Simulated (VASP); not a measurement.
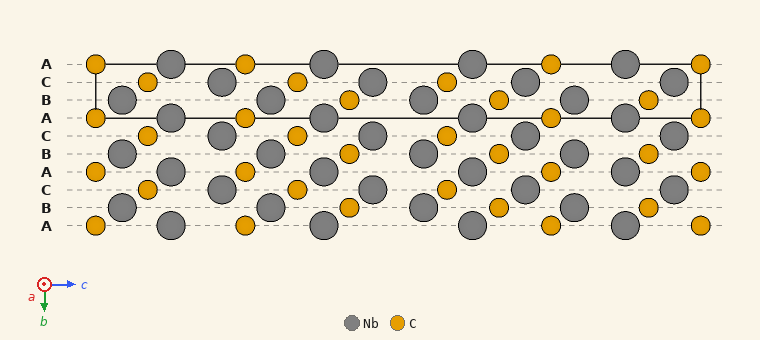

The picture looks along a close-packed row of the hexagonal mesh; c points to the right. The dashed lines mark the three columns A (0, 0), B (1/3, 2/3) and C (2/3, 1/3). The sequence starts with the first layer at or above the cell's origin.

Nb₄C₃ (space group R-3m, No. 166). Coordinates: a cell listed in the Materials Project, as set up for an electronic-structure calculation.

Question: Read off the stacking sequence over one period.

Answer: C(A) – Nb(B) – C(C) – Nb(A) – Nb(C) – C(A) – Nb(B) – C(C) – Nb(A) – C(B) – Nb(C) – Nb(B) – C(C) – Nb(A) – C(B) – Nb(C) – C(A) – Nb(B) – Nb(A) – C(B) – Nb(C) (21 layers in 30.81 Å).

Heights of the layers:

```csv
layer,atoms (column),height (Å),to next (Å)
1,C(A),0.00,1.35
2,Nb(B),1.35,1.30
3,C(C),2.65,1.19
4,Nb(A),3.84,2.59
5,Nb(C),6.43,1.19
6,C(A),7.62,1.30
7,Nb(B),8.92,1.35
8,C(C),10.27,1.35
9,Nb(A),11.62,1.30
10,C(B),12.92,1.19
11,Nb(C),14.11,2.59
12,Nb(B),16.70,1.19
13,C(C),17.89,1.30
14,Nb(A),19.19,1.35
15,C(B),20.54,1.35
16,Nb(C),21.89,1.30
17,C(A),23.19,1.19
18,Nb(B),24.38,2.59
19,Nb(A),26.97,1.19
20,C(B),28.16,1.30
21,Nb(C),29.46,1.35
```

Time and hardware: the PBE single point behind this (7 atoms in its input) needed 65 min of wall time on one MPI rank of Intel Xeon Platinum 8488C (Sapphire Rapids). The command was `mpirun -np 1 vasp_std > vasp.out`. The host was shared with other jobs, which can slow a run.
